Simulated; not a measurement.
# SnO2: 9 runs along one coordinate

System: SnO2 (P6₃/mmc, 6 atoms in the cell).
Method: DFT PBE+D3(BJ), scalar-relativistic, plane waves, PAW, no spin polarisation.

The 9 runs differ only in the geometry, by a strain of the cell at fixed fractional positions. Against run 5, the strain is εzz = η. The structure derives from a Materials Project entry.

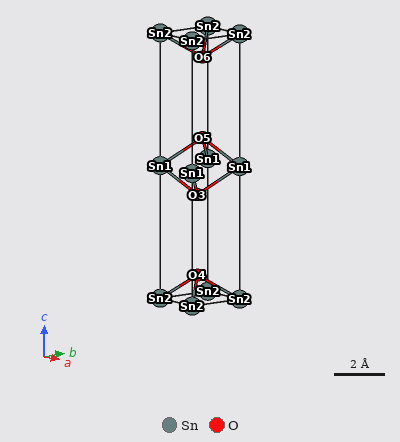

Figure 1. The structure of run 5 (ball-and-stick view of the cell of the calculation, seen slightly off an axis; atoms are numbered from 1 in the order of the input).

## Input of run 5
```yaml
crystal:
  lattice:
    - [3.2115702651, 0.0, 0.0]
    - [-1.6057851326, 2.7813014356, 0.0]
    - [0.0, 0.0, 10.7306093877]
  atoms:
    - { symbol: Sn, position: [0.0, 0.0, 0.5] }
    - { symbol: Sn, position: [0.0, 0.0, 0.0] }
    - { symbol: O, position: [0.6666666667, 0.3333333333, 0.4018666787] }
    - { symbol: O, position: [0.6666666667, 0.3333333333, 0.0981333213] }
    - { symbol: O, position: [0.3333333333, 0.6666666667, 0.5981333213] }
    - { symbol: O, position: [0.3333333333, 0.6666666667, 0.9018666787] }
basis:
  ecutwfc: 420
kpoints:
  mp_grid: { grid: [12, 12, 4] }
hamiltonian:
  xc: pbe
  dispersion: d3bj
scf:
  occupations: { method: gaussian, width: 0.05 }
output:
  forces: true
  stress: true
  eigenvalues: true
```

Command:
```bash
dft run input.yaml --threads 1 --pin off --max-ram 2560MiB --backend cpu --events-out ev --progress --plain --runs-dir out
```

Run 3 differs from it as follows:
```diff
-    - [0.0, 0.0, 10.7306093877]
+    - [0.0, 0.0, 9.5670493336]
```

## Results, with one run withheld

| run | strain parameter η (%) | free energy per atom, from the lowest run given (meV) | pressure (GPa) | gap on the mesh (eV) |
| --- | --- | --- | --- | --- |
| 1 | −18.0723 | 133.80 | 17.64 | 1.63 |
| 2 | −14.4578 | 67.95 | 11.97 | 1.79 |
| 3 | −10.8434 | ? | ? | ? |
| 4 | −7.2289 | 0.36 | 3.31 | 2.01 |
| 5 | 0.0000 | 0.00 | −2.82 | 2.14 |
| 6 | 3.6145 | 20.63 | −5.20 | 2.17 |
| 7 | 7.2289 | 53.46 | −7.20 | 2.19 |
| 8 | 9.0313 | 74.12 | −8.08 | 2.20 |
| 9 | 10.8434 | 97.59 | −8.89 | 2.21 |

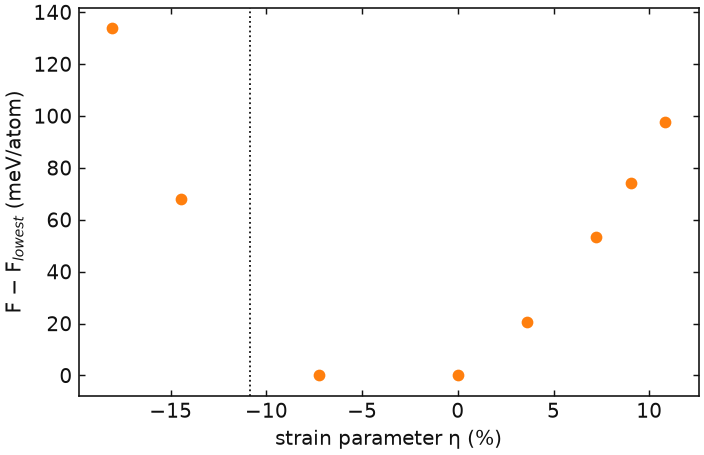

Figure 2. Free energy per atom of the runs given; the dotted line marks run 3.

Fit the runs given and predict run 3.

A cubic polynomial in the coordinate, fitted to the 8 runs given, misses them by at most 0.85 meV per atom. With x = η + 1.1301, it reads F = −4.2842 + 2.8541 x + 0.5432 x² − 0.0061835 x³ (meV per atom). At run 3 it gives 24.91 meV per atom, and the run itself gives 24.59. The fit has its minimum at η = −3.6489 %. The gap on the mesh goes, without turning, from 1.63 eV in run 1 to 2.21 eV in run 9; run 3 has 1.91 eV. These are gaps of this functional on this mesh, which can miss the band edges; they aren't the measured gap.

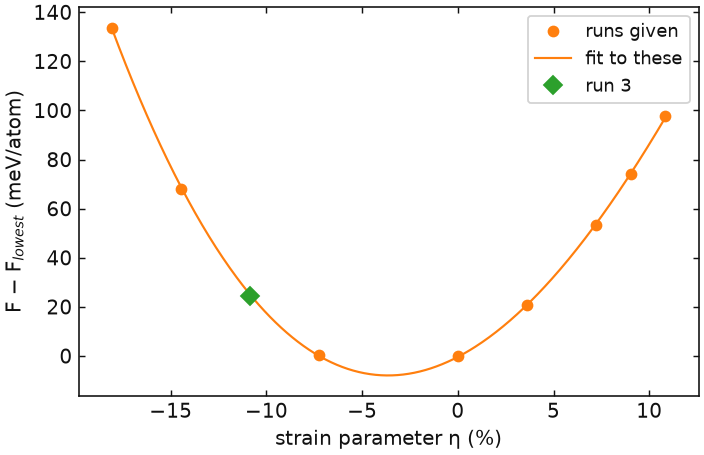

Figure 3. The fit and the withheld run.

## Output, shortened to warnings, some set-up lines, iterations and results (run 3)
```
Basis set: ecut = 420 eV, 1711 PW (Γ), exchange–correlation on 48×48×128 points (8 copies of the dense FFT grid, shifted against one another)
Symmetry: 24 space group operations
k-points: 57 of 576
Initial density: superposition of atomic densities (neutral atoms: chi_scale 0, normalization atom), corrected by the library's trained network
[...]
SCF iter   1: F=—  HF=-14317.779505 eV  |F-HF|=—  |Δ(HF+E_count)|=         —  Δρ=1.41e-3  dr2=5.70e-4  ethr=1.77e-3  ⟨swp⟩=6.6  Hψ=8194  notcnv=0
SCF iter   2: F=—  HF=-14317.782280 eV  |F-HF|=—  |Δ(HF+E_count)|=   2.77e-3  Δρ=7.08e-4  dr2=1.59e-4  ethr=1.10e-6  ⟨swp⟩=3.0  Hψ=4215  notcnv=0  defer=11
SCF iter   3: F=—  HF=-14317.782800 eV  |F-HF|=—  |Δ(HF+E_count)|=   5.20e-4  Δρ=1.77e-4  dr2=1.70e-5  ethr=3.06e-7  ⟨swp⟩=2.0  Hψ=3169  notcnv=0  defer=5
SCF iter   4: F=—  HF=-14317.782614 eV  |F-HF|=—  |Δ(HF+E_count)|=   1.86e-4  Δρ=6.09e-5  dr2=1.99e-6  ethr=3.28e-8  ⟨swp⟩=2.0  Hψ=3182  notcnv=0  defer=5
SCF iter   5: F=—  HF=-14317.782616 eV  |F-HF|=—  |Δ(HF+E_count)|=   2.11e-6  Δρ=1.97e-5  dr2=3.02e-7  ethr=3.82e-9  ⟨swp⟩=2.3  Hψ=2692  notcnv=0  defer=5
SCF iter   6: F=-14317.782616 eV  HF=-14317.782616 eV  |F-HF|=3.84e-9  |Δ(HF+E_count)|=   1.42e-7  Δρ=8.25e-6  dr2=3.27e-8  ethr=1.92e-10  ⟨swp⟩=9.3  Hψ=8726  notcnv=0
SCF 1 converged in 6 iterations: F = -14317.782616 eV  dr2 = 3.27e-8
SCF converged after 6 iterations
Free energy (F): -14317.782616 eV
Harris-Foulkes:  -14317.782616 eV  (|F-HF|=3.84e-9)
Internal energy: -14317.782616 eV  (E = F + TS)
E sigma→0 (E₀):  -14317.782616 eV
Fermi energy:    7.605149 eV
--- Per-component energies (eV) ---
  E_band       = -252.984661
  E_kinetic    = 1083.331506
  E_local      = -4155.845405  (includes V_loc(G=0)·N_el)
  E_nonlocal   = 133.936319
  E_hartree    = 2068.875235
  E_xc         = -1055.658410
  E_vxc        = -564.665754  (∫ρ·V_xc dr)
  E_paw        = -8927.206263  (= ΣΔE_a)
  E_vpaw       = -887.500410  (= ΣTr[D̂ρ^β])
  E_aug_tail   = 0.009817  (compensation charges beyond the density's cutoff)
  E_ewald      = -3464.148776
  E_disp       = -1.076639  (pairwise vdW)
  E_smearing   = -0.000000  (= −TS)
  E_closure    = 0.000000  (closes the sum)
  Σ components = -14317.782616   (vs F -14317.782616, Δ=0.00e0)
--- Forces (eV/Å), atoms counted from 1 ---
  atom   1  Sn     0.00000000     0.00000000    -0.00000000
  atom   2  Sn     0.00000000    -0.00000000     0.00000000
  atom   3  O     -0.00000000    -0.00000000    -0.97042328
  atom   4  O      0.00000000    -0.00000000     0.97042328
  atom   5  O      0.00000000     0.00000000     0.97042328
  atom   6  O     -0.00000000     0.00000000    -0.97042328
  max |Σ_I F_I| component: 1.11e-16 eV/Å
--- Stress (GPa, compression-positive) ---
        6.258239      -0.000000       0.000000
       -0.000000       6.258239      -0.000000
        0.000000      -0.000000       9.244519
  P = ⅓ Tr σ = 7.2537 GPa (72.537 kbar)
```

Timing: 9 timed runs behind this (PBE+D3(BJ) single point; inputs of 6 atoms) took 6.8 to 9.4 s of wall time each (median 8.4 s), on one thread of Arm Neoverse V1. The hosts were shared, and the program was a development build.
